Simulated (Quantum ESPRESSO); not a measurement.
## Energy of CuCl$_{2}$ along an even scaling of the cell

System: CuCl$_{2}$ (P4/mmm, 3 atoms in the cell).
Method: Kohn-Sham DFT of a periodic cell, PBE, SSSP 1.3 efficiency PBE, no spin polarisation (Quantum ESPRESSO 7.5).

The 7 runs differ only in the geometry, by an even scaling of the cell at fixed fractional positions. The structure derives from a Materials Project entry.

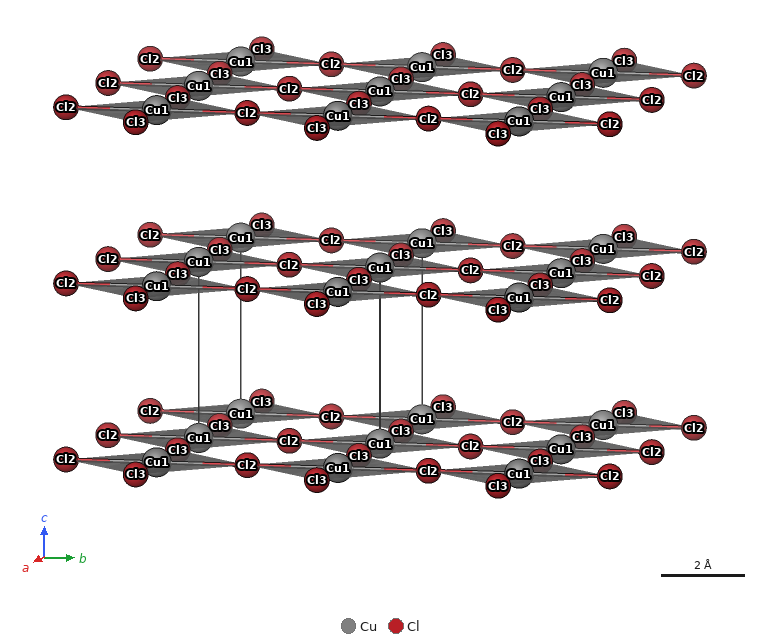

Figure 1. The structure of run 4 (polyhedral view of the cell of the calculation, repeated 2 × 2 × 2, seen slightly off an axis; polyhedra are completed across the faces of the cell; atoms are numbered from 1 in the order of the input). An atom can appear more than once, as a periodic image.

### The input of run 4
```
&CONTROL
  calculation = 'scf'
  prefix = 'pwscf'
  outdir = './tmp'
  pseudo_dir = './pseudo'
  tprnfor = .true.
  tstress = .true.
  disk_io = 'low'
/
&SYSTEM
  ibrav = 0
  nat = 3
  ntyp = 2
  ecutwfc = 55
  ecutrho = 440
  nbnd = 19
  occupations = 'smearing'
  smearing = 'fd'
  degauss = 0.00367493
/
&ELECTRONS
  conv_thr = 6d-10
  electron_maxstep = 120
  mixing_beta = 0.5
/
ATOMIC_SPECIES
Cu    63.5460 Cu.paw.z_11.ld1.psl.v1.0.0-low.upf
Cl    35.4500 cl_pbe_v1.4.uspp.F.UPF
CELL_PARAMETERS angstrom
   4.5206480000    0.0000000000    0.0000000000
   0.0000000000    4.5206480000    0.0000000000
   0.0000000000    0.0000000000    4.3177120000
ATOMIC_POSITIONS crystal
Cu     0.0000000000    0.0000000000    0.0000000000
Cl     0.0000000000    0.5000000000    0.0000000000
Cl     0.5000000000    0.0000000000    0.0000000000
K_POINTS automatic
6 6 6 0 0 0
```

### File pp_density.in of run 4
```
&INPUTPP
  prefix = 'pwscf'
  outdir = './tmp'
  filplot = 'density.dat'
  plot_num = 0
/
&PLOT
  nfile = 1
  filepp(1) = 'density.dat'
  iflag = 3
  output_format = 6
  fileout = 'density.cube'
/
```

### File pp_potential.in of run 4
```
&INPUTPP
  prefix = 'pwscf'
  outdir = './tmp'
  filplot = 'potential.dat'
  plot_num = 11
/
&PLOT
  nfile = 1
  filepp(1) = 'potential.dat'
  iflag = 3
  output_format = 6
  fileout = 'potential.cube'
/
```

Command:
```bash
OMP_NUM_THREADS=1 pw.x -in pw.in > pw.out
OMP_NUM_THREADS=1 pp.x -in pp_density.in > pp_density.out
OMP_NUM_THREADS=1 pp.x -in pp_potential.in > pp_potential.out
```

Lattice vectors (Å) and fractional positions of run 4:
```
   4.520648    0.000000    0.000000
   0.000000    4.520648    0.000000
   0.000000    0.000000    4.317712
Cu  0.000000  0.000000  0.000000
Cl  0.000000  0.500000  0.000000
Cl  0.500000  0.000000  0.000000
```

Run 5 has the same physical settings and fractional positions; its lattice vectors (Å) are:
```
   4.550587    0.000000    0.000000
   0.000000    4.550587    0.000000
   0.000000    0.000000    4.346307
```

### Results, with one run withheld

| run | volume per atom (Å³) | free energy per atom, from the lowest run given (meV) | pressure (GPa) |
| --- | --- | --- | --- |
| 1 | 27.648 | 16.85 | 2.79 |
| 2 | 28.236 | 8.05 | 1.85 |
| 3 | 28.824 | 2.56 | 1.00 |
| 4 | 29.413 | 0.00 | 0.24 |
| 5 | 30.001 | ? | ? |
| 6 | 30.589 | 2.44 | −1.02 |
| 7 | 31.177 | 6.89 | −1.54 |

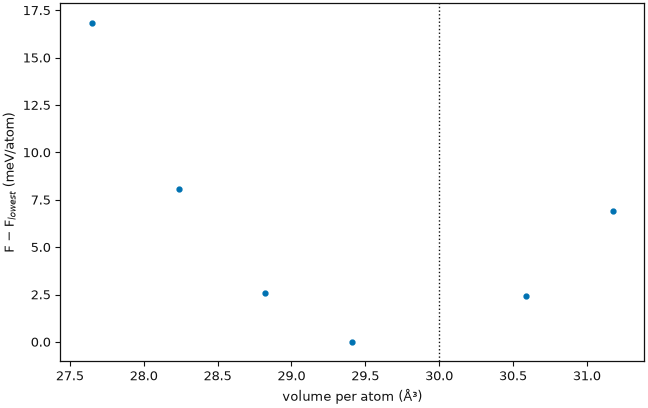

Figure 2. Free energy per atom of the runs given; the dotted line marks run 5.

Estimate the energy of run 5 from the others.

A cubic polynomial in V^(−2/3) (the Birch–Murnaghan form), fitted to the 6 runs given, misses them by under 0.01 meV per atom. With x = V^(−2/3) − 0.10529 Å⁻², it reads F = 0.36894 + 1304.8 x + 6.5938e+05 x² + 2.8431e+06 x³ (meV per atom). At run 5 it gives 0.06 meV per atom, and the run itself gives 0.06. The slope of the fit gives a pressure −dF/dV of −0.34 GPa there, and the run prints −0.42 GPa. The two needn't agree exactly: the fit is approximate, and the printed stress carries an error of its own. The fit has its minimum at 29.690 Å³ per atom, where V d²F/dV² gives 34 GPa. Cell shape and fractional positions are held, so this is the stiffness under even scaling; the relaxed bulk modulus wasn't computed and can be far lower in a crystal of layers, chains or molecules like this one.

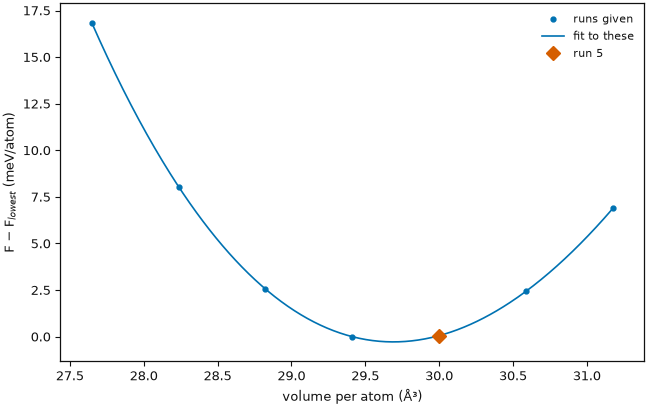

Figure 3. The fit and the withheld run.

### Some lines of the output (run 5)
```
[...]
     total energy              =    -279.74510703 Ry
     total energy              =    -279.74494239 Ry
     total energy              =    -279.74492455 Ry
     total energy              =    -279.74525149 Ry
     total energy              =    -279.74524272 Ry
     total energy              =    -279.74524977 Ry
     total energy              =    -279.74525115 Ry
     total energy              =    -279.74525118 Ry
     total energy              =    -279.74525119 Ry
     the Fermi energy is     0.3615 ev
!    total energy              =    -279.74525119 Ry
     The total energy is F=E-TS. E is the sum of the following terms:
     Computing stress (Cartesian axis) and pressure
          total   stress  (Ry/bohr**3)                   (kbar)     P=       -4.23
```

Notes on the run: negative rho. The run has no spin polarisation, so a magnetic state may lie lower.

Run times: 7 timed runs behind this (PBE single point; inputs of 3 atoms) took 54 to 72 s of wall time each (median 64 s), on one thread of Intel Xeon Platinum 8488C (Sapphire Rapids). The hosts were shared with other jobs.
